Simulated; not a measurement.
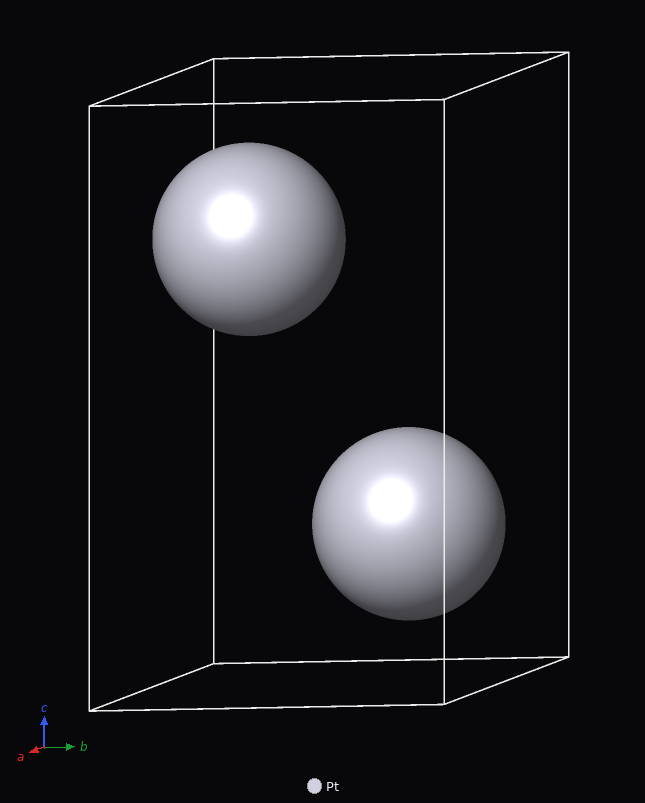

Drawn in the spheres-only manner and seen slightly off an axis. Lines trace the edges of the simulation cell.

The input file of the run:
```yaml
crystal:
  lattice:
    - [2.6778456473, 0.0, 0.0]
    - [-1.3389228237, 2.4625307513, 0.0]
    - [0.0, 0.0, 4.792134]
  atoms:
    - { symbol: Pt, position: [0.6666666667, 0.3333333333, 0.75] }
    - { symbol: Pt, position: [0.3333333333, 0.6666666667, 0.25] }
basis:
  ecutwfc: 420
kpoints:
  mp_grid: { grid: [18, 18, 10] }
hamiltonian:
  xc: pbesol
scf:
  occupations: { method: gaussian, width: 0.15 }
output:
  forces: true
  stress: true
  eigenvalues: true
```
Run as:
```sh
dft run input.yaml --threads 1 --pin off --max-ram 2560MiB --backend cpu --events-out ev --progress --plain --runs-dir out
```

Electronic-structure method: DFT PBEsol, scalar-relativistic, plane waves, PAW. Parameters: wavefunction cutoff 420 eV, Brillouin-zone sampling on an 18×18×10 mesh, Gaussian smearing of 0.15 eV, no spin polarisation.

Does it come out as a metal, or with a gap?

No gap: in this calculation bands cross the Fermi level.

Would the cell expand or shrink if it could?

The computed pressure is -9.8 GPa (stretched: it would shrink). The stress isn't hydrostatic: its largest component is 16.2 GPa in size.

The starting point was a structure listed in the Materials Project. The cell was then strained or its atoms displaced on purpose. An electronic-structure calculation with the program was run on it.

At this level of theory the run's own cell isn't at rest (stretched, at -10 GPa), so its distances can differ from those at equilibrium, the more so the softer the solid.

The PBEsol single point behind this (2 atoms in its input) took 29 s (wall time) on one thread of Intel Xeon at 2.5 GHz (Skylake/Cascade Lake), with a peak memory of 0.56 GiB. The host was shared, and the program was a development build.
